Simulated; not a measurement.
## Run report: MgGe8Sb15Te32, geometry relaxation (part 2 of 3)

Continued. System: MgGe8Sb15Te32 (defect cell, 56 atoms in the cell). Method: DFT PBE, scalar-relativistic, plane waves, PAW, spin-polarised; cutoff 420 eV, 2×1×1 k-mesh, Gaussian smearing of 0.05 eV, collinear spins. The structure derives from a Materials Project entry.

## Log, continued
```
SCF iter   1: F=—  HF=-356916.893249 eV  |F-HF|=—  |Δ(HF+E_count)|=         —  Δρ=1.10e-3 (↑7.97e-4 ↓1.10e-3)  dr2=9.33e-2  dr2_m=1.04e-2  M=0.000 μB ∫|m|=0.015 μB  β_m=0.30  ethr=1.39e-4  ⟨swp⟩=6.0  Hψ=5296  notcnv=0  defer=312
preconditioner: auto → Resta (q_TF=auto, 2.414 Å⁻¹)  ε∞=4.5  [insulator: Δε(μ)=0.274 eV  Ē_g=8.161 eV  σ=0.050 eV  W_gap=1.00  n_scr=430 (ndim 8)  ℏωp=15.2 eV  f_vac=0.018  D(μ)=0.01/eV (n_scr^D=0)  ε∞_Penn≈4.5]
spin=Collinear: Resta preconditioning applied to the charge; magnetization (m = ρ↑ − ρ↓) channel mixes plain (no charge-response kernel on spin).
SCF iter   2: F=—  HF=-356916.891244 eV  |F-HF|=—  |Δ(HF+E_count)|=   2.00e-3  Δρ=7.80e-4 (↑5.65e-4 ↓7.80e-4)  dr2=1.52e-2  dr2_m=5.16e-3  M=0.000 μB ∫|m|=0.011 μB  β_m=0.42  ethr=1.09e-5  ⟨swp⟩=1.0  Hψ=2380  notcnv=0  defer=312
SCF iter   3: F=—  HF=-356916.893988 eV  |F-HF|=—  |Δ(HF+E_count)|=   2.74e-3  Δρ=4.15e-4 (↑3.04e-4 ↓4.15e-4)  dr2=4.84e-3  dr2_m=1.37e-3  M=0.000 μB ∫|m|=0.006 μB  β_m=0.63  ethr=1.77e-6  ⟨swp⟩=2.0  Hψ=3468  notcnv=0  defer=312
SCF iter   4: F=—  HF=-356916.895025 eV  |F-HF|=—  |Δ(HF+E_count)|=   1.04e-3  Δρ=5.43e-5 (↑5.27e-5 ↓5.43e-5)  dr2=6.25e-4  dr2_m=1.93e-6  M=0.000 μB ∫|m|=0.001 μB  β_m=0.67  ethr=5.63e-7  ⟨swp⟩=2.0  Hψ=3468  notcnv=0  defer=312
SCF iter   5: F=—  HF=-356916.895044 eV  |F-HF|=—  |Δ(HF+E_count)|=   1.93e-5  Δρ=2.92e-5 (↑2.79e-5 ↓2.92e-5)  dr2=2.95e-4  dr2_m=1.76e-6  M=-0.000 μB ∫|m|=0.001 μB  β_m=0.68  ethr=7.28e-8  ⟨swp⟩=2.0  Hψ=2784  notcnv=0  defer=312
SCF iter   6: F=—  HF=-356916.895043 eV  |F-HF|=—  |Δ(HF+E_count)|=   7.85e-7  Δρ=1.44e-5 (↑1.32e-5 ↓1.44e-5)  dr2=2.02e-5  dr2_m=7.06e-7  M=-0.000 μB ∫|m|=0.000 μB  β_m=0.76  ethr=3.43e-8  ⟨swp⟩=2.0  Hψ=2042  notcnv=0  defer=312
SCF iter   7: F=-356916.895050 eV  HF=-356916.895051 eV  |F-HF|=6.02e-7  |Δ(HF+E_count)|=   7.79e-6  Δρ=4.60e-6 (↑4.50e-6 ↓4.60e-6)  dr2=3.22e-6  dr2_m=3.42e-8  M=-0.000 μB ∫|m|=0.000 μB  ethr=1.25e-9  ⟨swp⟩=3.5  Hψ=5285  notcnv=0
the starting moments were not kept: the SCF closed with an absolute magnetisation of 8.0e-5 μB, where they sum to 2 μB in size (4 sites). That is at most 0.1 of that sum. Measured as dr2_m measures the in/out step, that magnetisation stands 1.0e-10 eV from none, at or under the dr2_threshold of 1.1e-5 eV: it is no larger than a step whose dr2_m would equal this threshold.
SCF 3 converged in 7 iterations: F = -356916.895050 eV  dr2 = 3.22e-6
relax step   3: F+E_penalty+E_count = -356916.89505037 eV  Δ(F+E_penalty+E_count) = -9.601e-2 eV  max|allowed force component| = 5.044e-2 eV/Å  Δτ_max = 0.0577 Å  (7 SCF iters, dr2 threshold 1.07e-5 eV, accepted)
SCF iter   1: F=—  HF=-356916.898926 eV  |F-HF|=—  |Δ(HF+E_count)|=         —  Δρ=3.02e-4 (↑2.13e-4 ↓3.02e-4)  dr2=2.03e-3  dr2_m=8.79e-4  M=-0.000 μB ∫|m|=0.003 μB  β_m=0.30  ethr=3.83e-6  ⟨swp⟩=4.5  Hψ=5434  notcnv=0  defer=260
preconditioner: auto → Resta (q_TF=auto, 2.414 Å⁻¹)  ε∞=4.5  [insulator: Δε(μ)=0.275 eV  Ē_g=8.160 eV  σ=0.050 eV  W_gap=1.00  n_scr=430 (ndim 8)  ℏωp=15.2 eV  f_vac=0.018  D(μ)=0.01/eV (n_scr^D=0)  ε∞_Penn≈4.5]
spin=Collinear: Resta preconditioning applied to the charge; magnetization (m = ρ↑ − ρ↓) channel mixes plain (no charge-response kernel on spin).
SCF iter   2: F=—  HF=-356916.899244 eV  |F-HF|=—  |Δ(HF+E_count)|=   3.18e-4  Δρ=2.14e-4 (↑1.50e-4 ↓2.14e-4)  dr2=5.64e-4  dr2_m=4.39e-4  M=-0.000 μB ∫|m|=0.003 μB  β_m=0.55  ethr=2.36e-7  ⟨swp⟩=2.0  Hψ=2390  notcnv=0  defer=260
SCF iter   3: F=—  HF=-356916.899702 eV  |F-HF|=—  |Δ(HF+E_count)|=   4.58e-4  Δρ=6.07e-5 (↑4.51e-5 ↓6.07e-5)  dr2=5.25e-4  dr2_m=2.94e-5  M=-0.000 μB ∫|m|=0.001 μB  β_m=0.52  ethr=6.57e-8  ⟨swp⟩=2.0  Hψ=3469  notcnv=0  defer=260
SCF iter   4: F=—  HF=-356916.899702 eV  |F-HF|=—  |Δ(HF+E_count)|=   7.21e-7  Δρ=1.32e-5 (↑1.13e-5 ↓1.32e-5)  dr2=1.24e-5  dr2_m=5.37e-7  M=-0.000 μB ∫|m|=0.000 μB  β_m=0.59  ethr=6.11e-8  ⟨swp⟩=2.0  Hψ=3467  notcnv=0  defer=260
SCF iter   5: F=—  HF=-356916.899438 eV  |F-HF|=—  |Δ(HF+E_count)|=   2.65e-4  Δρ=4.92e-6 (↑4.48e-6 ↓4.92e-6)  dr2=2.71e-6  dr2_m=4.14e-8  M=-0.000 μB ∫|m|=0.000 μB  β_m=0.70  ethr=1.44e-9  ⟨swp⟩=2.0  Hψ=3468  notcnv=0  defer=260
SCF iter   6: F=—  HF=-356916.899438 eV  |F-HF|=—  |Δ(HF+E_count)|=   5.15e-7  Δρ=2.19e-6 (↑1.99e-6 ↓2.19e-6)  dr2=1.57e-6  dr2_m=1.31e-8  M=-0.000 μB ∫|m|=0.000 μB  β_m=0.70  ethr=3.15e-10  ⟨swp⟩=2.0  Hψ=2791  notcnv=0  defer=260
SCF iter   7: F=—  HF=-356916.899438 eV  |F-HF|=—  |Δ(HF+E_count)|=   3.21e-8  Δρ=7.75e-7 (↑7.14e-7 ↓7.75e-7)  dr2=1.61e-7  dr2_m=1.48e-9  M=-0.000 μB ∫|m|=0.000 μB  β_m=0.70  ethr=1.83e-10  ⟨swp⟩=2.0  Hψ=2065  notcnv=0  defer=260
SCF iter   8: F=-356916.899438 eV  HF=-356916.899438 eV  |F-HF|=1.51e-9  |Δ(HF+E_count)|=   1.47e-8  Δρ=2.99e-7 (↑2.78e-7 ↓2.99e-7)  dr2=1.18e-8  dr2_m=6.47e-11  M=-0.000 μB ∫|m|=0.000 μB  ethr=1.16e-11  ⟨swp⟩=3.0  Hψ=5516  notcnv=0
the starting moments were not kept: the SCF closed with an absolute magnetisation of 9.5e-6 μB, where they sum to 2 μB in size (4 sites). That is at most 0.1 of that sum. Measured as dr2_m measures the in/out step, that magnetisation stands 9.3e-13 eV from none, at or under the dr2_threshold of 1.0e-7 eV: it is no larger than a step whose dr2_m would equal this threshold.
SCF 4 converged in 8 iterations: F = -356916.899438 eV  dr2 = 1.18e-8
relax step   4: F+E_penalty+E_count = -356916.89943822 eV  Δ(F+E_penalty+E_count) = -4.388e-3 eV  max|allowed force component| = 4.625e-2 eV/Å  Δτ_max = 0.0138 Å  (8 SCF iters, accepted)
```

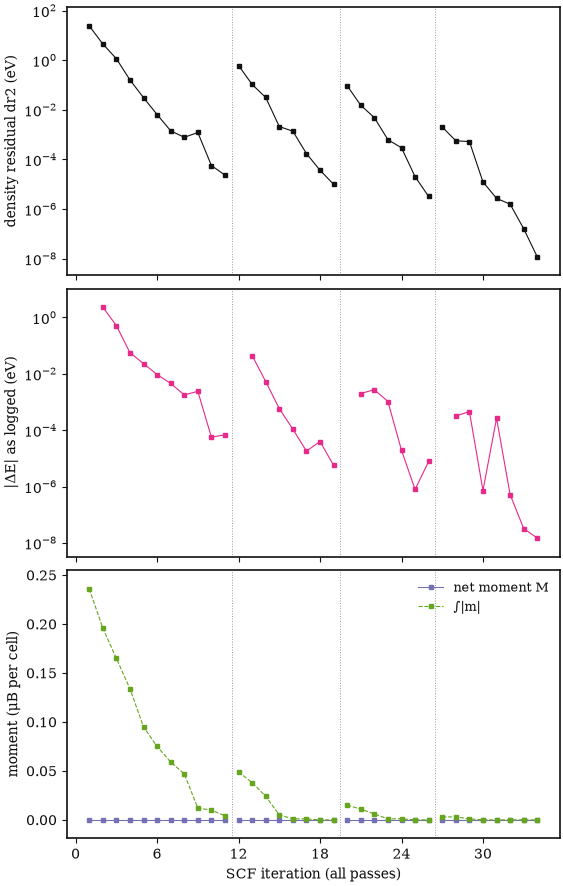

*Convergence of the self-consistent field: density residual dr2, size of the energy change and magnetic moment against the SCF iteration. The dotted lines part the SCF passes of the relaxation: geometry steps, rejected trials and re-solves on a re-selected basis.*

The passes take 11, 8, 7 and 8 iterations. The net moment stays at 0.0 μB per cell, and ∫|m| falls to zero.

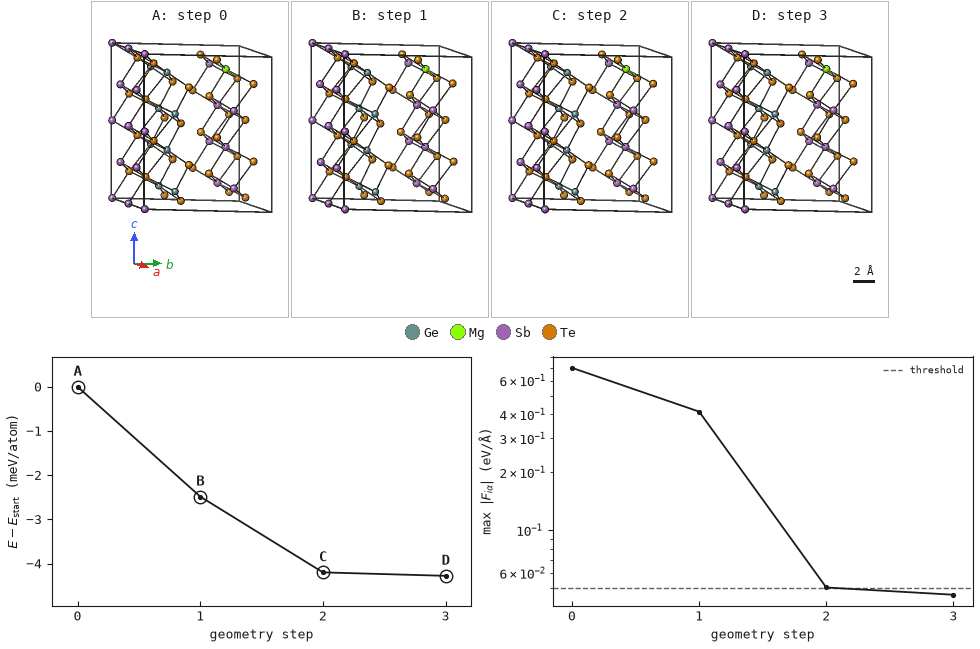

*Frames of the relaxation (ball-and-stick view of the cell of the calculation, seen slightly off an axis) above the curves, on which the letters mark them (the first geometry is step 0 here and step 1 in the log).*

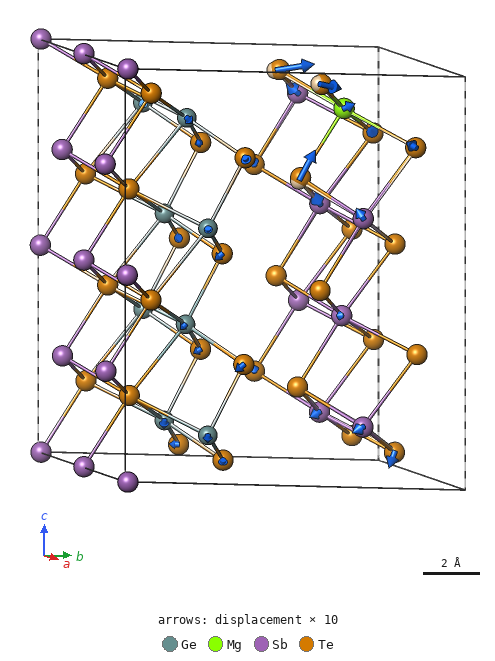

*Start (faint) and end (solid) with the displacements as blue arrows, magnified 10 times (ball-and-stick view of the cell of the calculation, seen slightly off an axis).*

The energy falls by 4.3 meV per atom in 3 geometry steps. The largest force component goes from 0.7 to 0.046 eV/Å. Te37 moves most: 0.15 Å. By element the largest moves are Te 0.15 Å, Sb 0.08 Å, Mg 0.05 Å, Ge 0.04 Å. The cell doesn't change. Among the contacts that change: Sb16–Te37 3.055 → 2.923 Å, Mg9–Te44 3.191 → 3.082 Å, Mg9–Te33 3.060 → 2.965 Å, Sb13–Te33 3.036 → 2.947 Å. Among the angles that change: Te33–Sb13–Te37 90.8° → 96.7°, Te33–Sb12–Te36 91.0° → 94.5°, Mg9–Te37–Sb13 90.2° → 93.6°. (Atoms are counted from 1 in the order of the input.)

```
SCF converged after 8 iterations
Magnetization: -0.0000 μB (429.5000 up, 429.5000 down)
Absolute magnetization: 0.0000 μB (∫|ρ↑−ρ↓|, with the PAW one-centre terms)
Spin contamination: 0.0000 ħ² per cell (⟨S²⟩ above its minimum at these occupations)
Per-site moments (μB) at R_I (Å): [(2.8445992556785014e-8, 1.1738649071345975), (2.764179286462682e-8, 1.175316110093931), (2.3807939919002006e-8, 1.1720364450705627), (4.009589097854376e-8, 1.164699567002305), (3.918413885505947e-8, 1.1748769841605824), (3.995665236962394e-8, 1.1731162408910043), (3.8800377578109874e-8, 1.1779152126220869), (2.6139519800251858e-9, 1.1671205262209896), (1.4443237098904653e-8, 1.2131615341829403), (-1.3057781733114779e-7, 1.2185783749953187), (-2.460615985476675e-8, 1.2370982504388408), (2.240080761147927e-8, 1.2084264565003475), (-6.905717551670334e-8, 1.2155608886040645), (-1.4288474839814674e-7, 1.2172460864871772), (-1.6454447858176992e-8, 1.2400430542990624), (-5.6195229641533964e-8, 1.205845026632478), (6.536711210762418e-8, 1.2478931507171036), (1.1219708085205838e-8, 1.254032658197952), (7.334250706717774e-8, 1.2466734907919066), (2.991404645450939e-8, 1.251981338236692), (3.751181627752211e-8, 1.2529660749801528), (1.5519773398973647e-8, 1.249848378588769), (7.76473531933043e-9, 1.2474518080433326), (4.822133784768211e-8, 1.2477299921463114), (-3.515024318793123e-8, 1.1741010537655097), (-3.930817921178606e-8, 1.1736051468027382), (-6.327769975308214e-8, 1.1752768383648902), (-3.313207462505946e-8, 1.1775451870977645), (-6.718113829158779e-8, 1.1738649071345975), (-6.395941346523995e-8, 1.1731162408910043), (-2.0035357316241946e-8, 1.1720364450705627), (-3.68975259860211e-8, 1.164699567002305), (-6.759024145472936e-8, 1.2084264565003475), (3.566206467395229e-7, 1.2131615341829403), (6.353786442653827e-8, 1.2400430542990624), (3.557001195157481e-8, 1.2382597236351636), (2.235453222797146e-7, 1.205845026632478), (1.0353313662968684e-7, 1.239379017512334), (7.609423057122991e-8, 1.2370982504388408), (3.877392779918516e-8, 1.2406868037850323), (2.2945174882677246e-8, 1.288722402245601), (-1.870687620526749e-9, 1.2969534714634685), (2.196928224849847e-9, 1.296926949069935), (-1.0122007871252105e-7, 1.2712959457163462), (-8.389410420599418e-8, 1.2865324336773394), (-1.872824669565701e-9, 1.3023922055311419), (5.496526973673982e-9, 1.296939853376937), (-6.042576011286168e-9, 1.3038979617332302), (-2.6866934265644243e-8, 1.251937076365019), (-1.283961512232024e-7, 1.2478931507171036), (-3.7998587354215056e-8, 1.2474518080433326), (-4.265907287233067e-8, 1.250900150182644), (-2.064528562211252e-8, 1.2477299921463114), (-5.480244005389261e-8, 1.2496696636599711), (-1.528357217132562e-7, 1.249943079123756), (-3.8377354880439246e-8, 1.2466734907919066)]
Free energy (F): -356916.899438 eV
Harris-Foulkes:  -356916.899438 eV  (|F-HF|=1.51e-9)
Internal energy: -356916.899423 eV  (E = F + TS)
E sigma→0 (E₀):  -356916.899431 eV
Entropy (-TS):   -0.000015 eV (-0.000 meV/atom)
Fermi energy:    8.455542 eV
--- Per-component energies (eV) ---
  E_band       = -12826.679188
  E_kinetic    = 9794.187805
  E_local      = -87875.777029  (includes V_loc(G=0)·N_el)
  E_nonlocal   = -1103.824676
  E_hartree    = 46830.726264
  E_xc         = -6670.987579
  E_vxc        = -5304.674952  (∫ρ·V_xc dr)
  E_paw        = -234216.351079  (= ΣΔE_a)
  E_vpaw       = -21998.037419  (= ΣTr[D̂ρ^β])
  E_aug_tail   = -0.003311  (compensation charges beyond the density's cutoff)
  E_ewald      = -83674.869818
  E_smearing   = -0.000015  (= −TS)
  E_closure    = 0.000000  (closes the sum)
  Σ components = -356916.899438   (vs F -356916.899438, Δ=0.00e0)
--- Forces (eV/Å), atoms counted from 1 ---
  atom   1  Ge    -0.00646071    -0.00829657    -0.00721524
  atom   2  Ge     0.00635777    -0.00444347     0.00789287
  atom   3  Ge    -0.00074366    -0.01478630    -0.00394158
  atom   4  Ge    -0.00110794    -0.01109245     0.01040573
  atom   5  Ge    -0.00554084    -0.00885361     0.00718706
  atom   6  Ge    -0.00671868    -0.01260178    -0.01442795
  atom   7  Ge    -0.00084583    -0.01162737     0.01387103
  atom   8  Ge    -0.01309243    -0.02045626     0.00512836
  atom   9  Mg     0.02340911     0.00813212    -0.04624890
  atom  10  Sb     0.01643347     0.03448484     0.00925365
  atom  11  Sb     0.00275969     0.00961061     0.00110957
  atom  12  Sb     0.00644876     0.00071218     0.01630565
  atom  13  Sb     0.00192881     0.02299898     0.01134619
  atom  14  Sb    -0.00326914     0.01573479    -0.01544541
  atom  15  Sb     0.00433319     0.02131606     0.01381391
  atom  16  Sb     0.00767300    -0.01831926     0.01422499
  atom  17  Sb     0.00833738    -0.01983097    -0.03832427
  atom  18  Sb     0.00893188    -0.00186698     0.02446298
  atom  19  Sb    -0.00237344     0.02002329    -0.02798214
  atom  20  Sb     0.00789103     0.00323079     0.01272421
  atom  21  Sb     0.00298338     0.01323124     0.02832781
  atom  22  Sb    -0.00933413    -0.01347103     0.01166871
  atom  23  Sb     0.00638088     0.01183242     0.00340599
  atom  24  Sb     0.00449560     0.00054781    -0.01679869
  atom  25  Te     0.00222291     0.00223756     0.00088203
  atom  26  Te    -0.00487668     0.00145527    -0.00324100
  atom  27  Te     0.00368122     0.00560661    -0.00173690
  atom  28  Te    -0.00000892    -0.00195864     0.00071088
  atom  29  Te     0.00101567     0.00089711     0.00138852
  atom  30  Te     0.00403868     0.01230610    -0.00054085
  atom  31  Te    -0.00719920     0.00773162    -0.00176069
  atom  32  Te     0.00642530     0.00492850     0.00355158
  atom  33  Te     0.00825486     0.00157707    -0.00149102
  atom  34  Te    -0.01142939    -0.01510040    -0.00128477
  atom  35  Te     0.00312616    -0.01527479     0.00323156
  atom  36  Te    -0.00762579    -0.00750985     0.00056894
  atom  37  Te    -0.01846847     0.01065366    -0.00032302
  atom  38  Te     0.00268936    -0.00367094     0.00123743
  atom  39  Te    -0.00599400    -0.01271571     0.00064376
  atom  40  Te    -0.00087764    -0.00839098     0.00165507
  atom  41  Te     0.00928271    -0.01250720    -0.00320958
  atom  42  Te    -0.01102260    -0.01114707    -0.01289902
  atom  43  Te     0.00252049     0.00745640    -0.01089072
  atom  44  Te    -0.01273865    -0.02539508     0.02061864
  atom  45  Te    -0.02979304    -0.00720603     0.01791691
  atom  46  Te     0.00414246    -0.00234146    -0.00019004
  atom  47  Te    -0.00874449     0.01107622    -0.01953889
  atom  48  Te     0.00023361    -0.00887082     0.00474777
  atom  49  Te     0.00754864     0.01231930    -0.00288163
  atom  50  Te    -0.01920301     0.01157085    -0.00194184
  atom  51  Te     0.00714685     0.00016592    -0.00245302
  atom  52  Te     0.00123135     0.00014418    -0.00505398
  atom  53  Te    -0.00468578     0.01495164    -0.00657428
  atom  54  Te     0.01428859     0.01362321    -0.00160548
  atom  55  Te    -0.00286161    -0.01226129     0.00104525
  atom  56  Te     0.00880356     0.00945324    -0.00136107
  max |Σ_I F_I| component: 3.49e-5 eV/Å
```

Time and hardware: the run behind this (56 atoms in its input) took 4.7 min (wall time) on 8 threads of AMD EPYC 7R43 (Zen 3), with a peak memory of 12 GiB. Command: `dft run input.yaml --threads 8 --pin off --max-ram 16384MiB --backend cpu --events-out ev --progress --plain --runs-dir out`. The host was shared with other jobs. The program was a development build.
